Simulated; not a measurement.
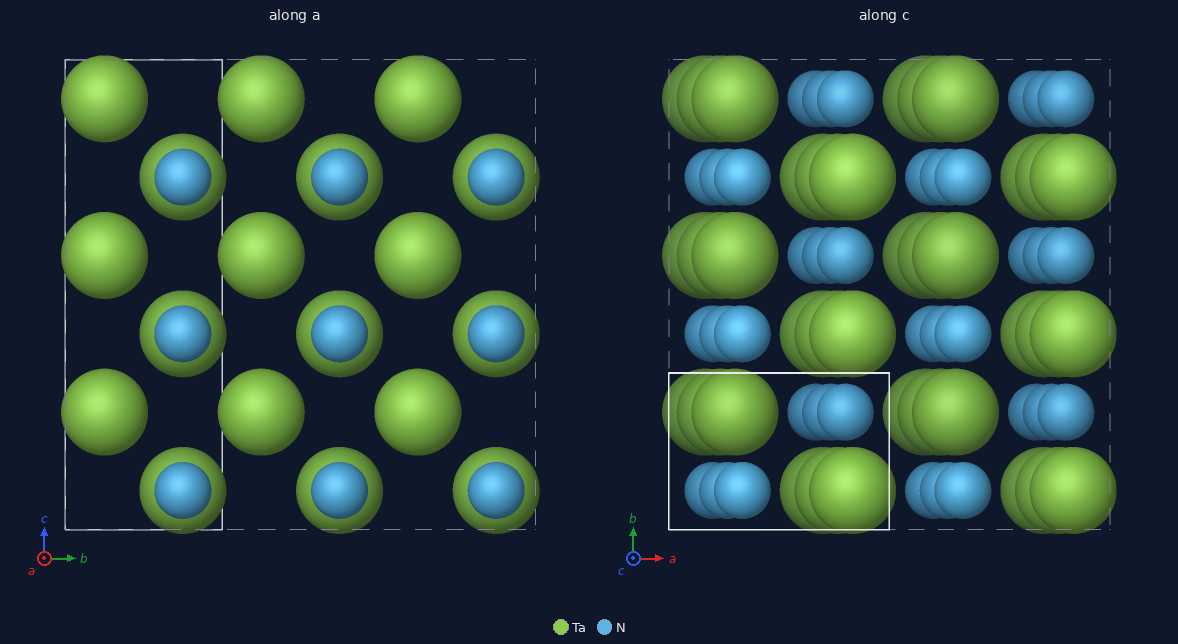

Shown here is a spheres-only view of the crystal, taken along the a axis and along the c axis. The drawing covers 2×3×1 cells, and the solid lines enclose one conventional unit cell.

TaN, space group P2_1/m (No. 11), a = 4.38 Å, b = 3.09 Å, c = 9.32 Å, α = 90.00°, β = 95.39°, γ = 90.00°.

The numbers come from DFT PBEsol, scalar-relativistic, plane waves, PAW, using a 420 eV plane-wave basis, k-points about 0.11 Å⁻¹ apart, Gaussian smearing of 0.15 eV, no spin polarisation.

How large a gap does the method give, if there is one?

Answer. No gap: in this calculation bands cross the Fermi level.

What pressure does the calculation give for this cell?

Answer. The computed pressure is 4.8 GPa (compressed: it would expand). The stress isn't hydrostatic: its largest component is 9.9 GPa in size.

Its origin is a structure as deposited in the Crystallography Open Database. The cell was then strained or its atoms displaced on purpose. It was run through an electronic-structure code as a DFT input.

At this level of theory the cell isn't at rest (compressed, at 5 GPa and force components up to 5.2 eV/Å), so its distances can differ from those at equilibrium, the more so the softer the solid.

Cost: the PBEsol single point behind this (12 atoms in its input) took 78 s of wall time on 2 threads of Intel Xeon 6975P-C (Granite Rapids), with a peak memory of 2.5 GiB. The command was `dft run input.yaml --threads 2 --pin off --max-ram 5120MiB --backend cpu --events-out ev --progress --plain --runs-dir out`. The host was shared with other jobs. The program was a development build.
